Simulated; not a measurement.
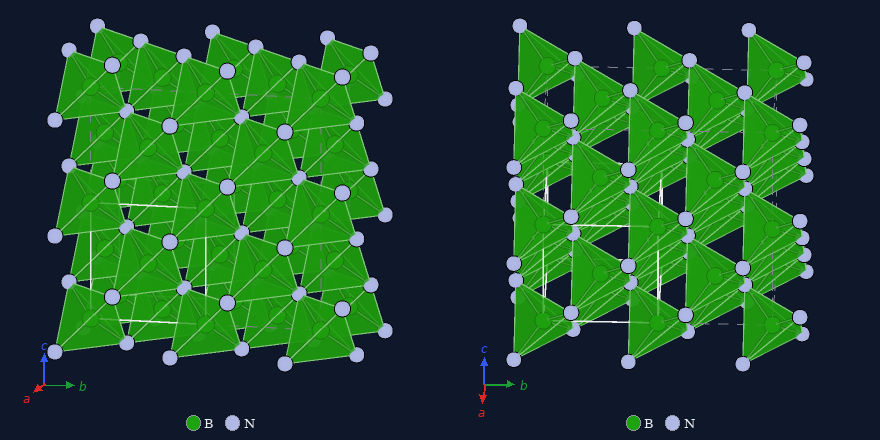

Polyhedra are drawn about B (bonds: B–N below 1.8 Å); other atoms are plain spheres. Two views of the same piece.

BN (space group F-43m, No. 216): the end point of a relaxation with the program, DFT r2SCAN, scalar-relativistic, plane waves, PAW.

**What figure surrounds each B atom, and what does it share with the other drawn polyhedra?**

B: BN4 tetrahedron, sharing corners with twelve neighbours.

**How do these polyhedra hang together as a whole?**

They form a three-dimensional framework of corner-sharing tetrahedra.

**How far apart are the centres of linked polyhedra?**

Centre to centre across a shared corner: 2.55 Å.
